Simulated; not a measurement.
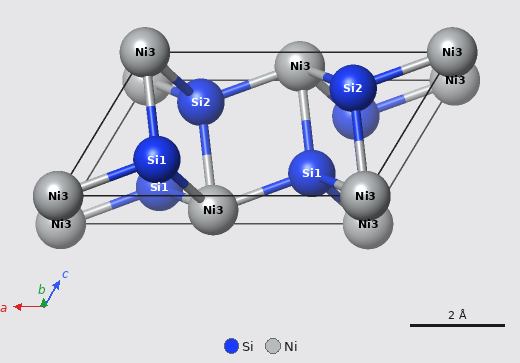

Starting structure of a crystal of Si2Ni (set up in P1). Style: ball-and-stick. Shown: the larger cell on standard axes (2 times the calculation's cell), from a free direction.

Case: cell sheared at random, sigma 0.03, atoms nudged by 0.01 Å; relaxed back.

Level of theory: DFT PBE, scalar-relativistic, plane waves, PAW.

Input file:
```yaml
crystal:
  lattice:
    - [-0.0861321723, 2.5839449661, 2.5555398353]
    - [2.7787320976, -0.1296141844, 2.5990218474]
    - [2.8026384358, 2.6513333163, -0.1535205225]
  atoms:
    - { symbol: Si, position: [0.2527574695, 0.2505029946, 0.2500259575] }
    - { symbol: Si, position: [0.7486843823, 0.7499713683, 0.7482142218] }
    - { symbol: Ni, position: [-0.0014418518, -0.0004743628, 0.0017598207] }
basis:
  ecutwfc: 420
kpoints:
  mp_grid: { grid: [10, 10, 10] }
hamiltonian:
  xc: pbe
scf:
  occupations: { method: gaussian, width: 0.15 }
output:
  forces: true
  stress: true
  eigenvalues: true
  write_density: true
  write_potential: true
  elf: true
  volumetric_format: npy
relax:
  adjacent_minimum: "off"
  f_tol: 0.01
  max_steps: 80
  cell: { stress_tol: 0.1 }
```

Launched with:
```bash
dft run input.yaml --threads 1 --pin off --max-ram 2560MiB --backend cpu --events-out ev --progress --plain --runs-dir out
```

> Where does the relaxation end?

The energy falls by 43.5 meV per atom in 4 accepted moves (6 points after the start). Largest force component: 0.49 eV/Å at the start, under 0.0001 eV/Å at the end. Pressure: 1.56 GPa at the start and 0.00 GPa at the end. The SCF was repeated twice at an unchanged geometry on a basis and grid sized afresh for the cell, which shifted the energy by 0.3 meV per atom at most. The largest move relative to the cell is that of Si1, 0.012 Å roughly along −c. By element the largest moves are Si 0.012 Å, Ni 0.006 Å. Cell: a 6.595 → 6.669 Å (+1.1 %), b 3.913 → 3.850 Å (−1.6 %), c 3.635 → 3.850 Å (+5.9 %), α 90.6° → 90.0°, β 120.8° → 125.3°, γ 89.1° → 90.0°. Volume +0.2 %. Some distances before and after: Si1–Ni3 2.263 → 2.358 Å, Si1–Ni3 (another image) 2.435 → 2.358 Å, Si2–Ni3 2.418 → 2.358 Å, Si1–Ni3 (another image) 2.400 → 2.358 Å. Among the angles between lasting bonds that change: Ni3–Si1–Ni3 104.2° → 109.5°, Ni3–Si1–Ni3 112.6° → 109.5°, Ni3–Si1–Ni3 112.0° → 109.5°. Within 0.06 Å the space group is C2/m at the start and Fm-3m at the end; at a tighter tolerance it can be lower. Cost: 6.6 min on 1 thread of Intel(R) Xeon(R) Platinum 8259CL CPU @ 2.50GHz (Skylake/Cascade Lake) (shared host), peak memory 0.73 GiB.

History of the run:

```tsv
step	E − E(0), meV/atom	largest force component, eV/Å	pressure, GPa	volume, Å³/atom	note
0	0.00	0.4927	1.56	13.424	
1	-32.69	0.2994	0.36	13.454	
2	-42.34	0.0793	0.75	13.386	
3	-43.21	0.0015	0.02	13.447	
4	-43.46	0.0009	0.07	13.447	same geometry, new basis
5	-43.47	0.0001	0.00	13.453	
6	-43.47	0.0001	0.00	13.453	same geometry, new basis
```

After the run, drawn alike:

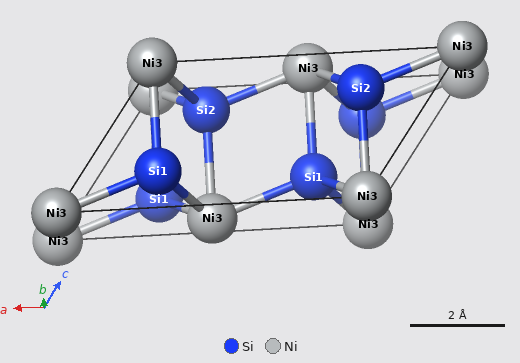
